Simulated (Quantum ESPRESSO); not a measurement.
## PdTe: 7 runs along one coordinate

System: PdTe (P6₃/mmc, 4 atoms in the cell).
Method: Kohn-Sham DFT of a periodic cell, r2SCAN, SG15 PBE 1.2, no spin polarisation (Quantum ESPRESSO 7.5).

The 7 runs differ only in the geometry, by an even scaling of the cell at fixed fractional positions. The structure derives from an entry of the Crystallography Open Database.

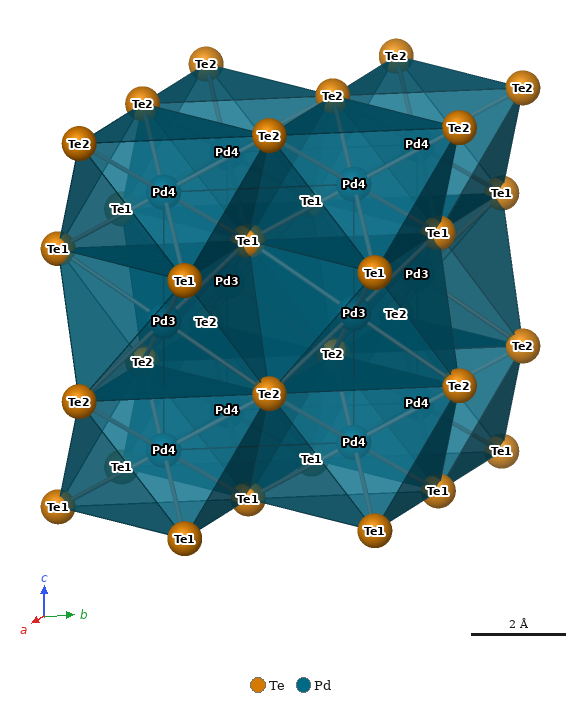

Figure 1. The structure of run 4 (polyhedral view of the cell of the calculation, seen slightly off an axis; polyhedra are completed across the faces of the cell; atoms are numbered from 1 in the order of the input). An atom can appear more than once, as a periodic image.

### Input of run 4
```
&CONTROL
  calculation = 'scf'
  prefix = 'pwscf'
  outdir = './tmp'
  pseudo_dir = './pseudo'
  tprnfor = .true.
  tstress = .true.
  disk_io = 'nowf'
/
&SYSTEM
  ibrav = 0
  nat = 4
  ntyp = 2
  ecutwfc = 70
  nbnd = 45
  input_dft = 'r2scan'
  occupations = 'smearing'
  smearing = 'fd'
  degauss = 0.00367493
  nosym = .true.
  nr1 = 48
  nr2 = 48
  nr3 = 60
/
&ELECTRONS
  conv_thr = 1d-08
  electron_maxstep = 120
  mixing_beta = 0.5
/
ATOMIC_SPECIES
Te   127.6000 Te_ONCV_PBE-1.2.upf
Pd   106.4200 Pd_ONCV_PBE-1.2.upf
CELL_PARAMETERS angstrom
   4.1521000000    0.0000000000    0.0000000000
  -2.0760500000    3.5958240791    0.0000000000
   0.0000000000    0.0000000000    5.6719000000
ATOMIC_POSITIONS crystal
Te     0.6666666667    0.3333333333    0.7500000000
Te     0.3333333333    0.6666666667    0.2500000000
Pd     0.0000000000    0.0000000000    0.5000000000
Pd     0.0000000000    0.0000000000    0.0000000000
K_POINTS automatic
3 3 2 0 0 0
```

Command:
```bash
OMP_NUM_THREADS=1 mpirun -n 2 pw.x -in pw.in > pw.out
```

Lattice vectors (Å) and fractional positions of run 4:
```
   4.152100    0.000000    0.000000
  -2.076050    3.595824    0.000000
   0.000000    0.000000    5.671900
Te  0.666667  0.333333  0.750000
Te  0.333333  0.666667  0.250000
Pd  0.000000  0.000000  0.500000
Pd  0.000000  0.000000  0.000000
```

Run 3 differs from it as follows:
```diff
-   4.1521000000    0.0000000000    0.0000000000
-  -2.0760500000    3.5958240791    0.0000000000
-   0.0000000000    0.0000000000    5.6719000000
+   4.1242327174    0.0000000000    0.0000000000
+  -2.0621163587    3.5716903044    0.0000000000
+   0.0000000000    0.0000000000    5.6338324100
```

### Results, with one run withheld

| run | volume per atom (Å³) | free energy per atom, from the lowest run given (meV) | pressure (GPa) |
| --- | --- | --- | --- |
| 1 | 19.900 | 55.38 | 10.47 |
| 2 | 20.324 | 31.54 | 7.58 |
| 3 | 20.747 | ? | ? |
| 4 | 21.171 | 4.61 | 2.75 |
| 5 | 21.594 | 0.00 | 0.72 |
| 6 | 22.018 | 0.47 | −1.09 |
| 7 | 22.441 | 5.48 | −2.71 |

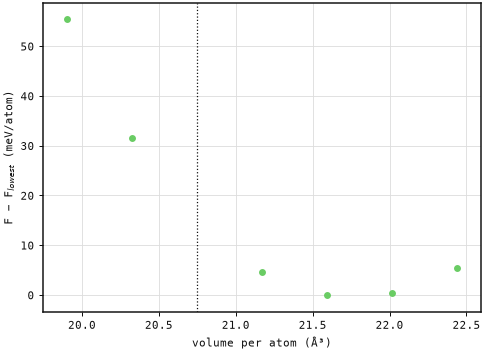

Figure 2. Free energy per atom of the runs given; the dotted line marks run 3.

Fit the runs given and predict run 3.

A cubic polynomial in V^(−2/3) (the Birch–Murnaghan form), fitted to the 6 runs given, misses them by at most 0.01 meV per atom. With x = V^(−2/3) − 0.13051 Å⁻², it reads F = 3.9547 + 3926 x + 8.936e+05 x² + 2.7587e+06 x³ (meV per atom). At run 3 it gives 14.90 meV per atom, and the run itself gives 14.89. The slope of the fit gives a pressure −dF/dV of 5.05 GPa there, and the run prints 5.03 GPa. The fit has its minimum at 21.762 Å³ per atom, where V d²F/dV² gives 94.3 GPa. Cell shape and fractional positions are held, so this is the stiffness under even scaling; the relaxed bulk modulus wasn't computed.

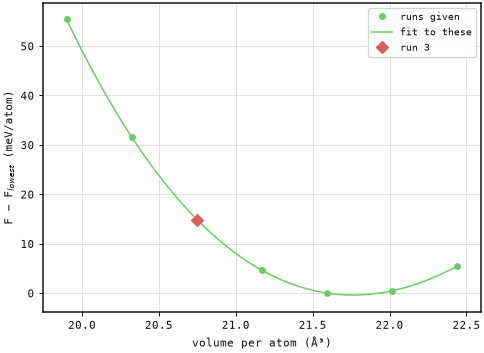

Figure 3. The fit and the withheld run.

### Some lines of the output (run 3)
```
[...]
     total energy              =    -854.72389975 Ry
     total energy              =    -854.72430478 Ry
     total energy              =    -854.72425877 Ry
     total energy              =    -854.72428674 Ry
     total energy              =    -854.72428743 Ry
     total energy              =    -854.72428611 Ry
     total energy              =    -854.72428737 Ry
     total energy              =    -854.72428747 Ry
     total energy              =    -854.72428748 Ry
     the Fermi energy is    15.8882 ev
!    total energy              =    -854.72428748 Ry
     The total energy is F=E-TS. E is the sum of the following terms:
     Computing stress (Cartesian axis) and pressure
          total   stress  (Ry/bohr**3)                   (kbar)     P=       50.26
```

Notes: Further notes kept with the run: potentials made for another functional. Notes on the run: SCF correction compared to forces is large. Points of doubt noted for this run: coarse mesh; potentials made for another functional. The k-point mesh may be coarse for a cell of this size, so the results may not be converged.

Cost: 7 timed runs behind this (r2SCAN single point; inputs of 4 atoms) took 1.9 to 2.2 min of wall time each (median 2 min), on 2 MPI ranks of Arm Neoverse V1. The hosts were shared with other jobs.
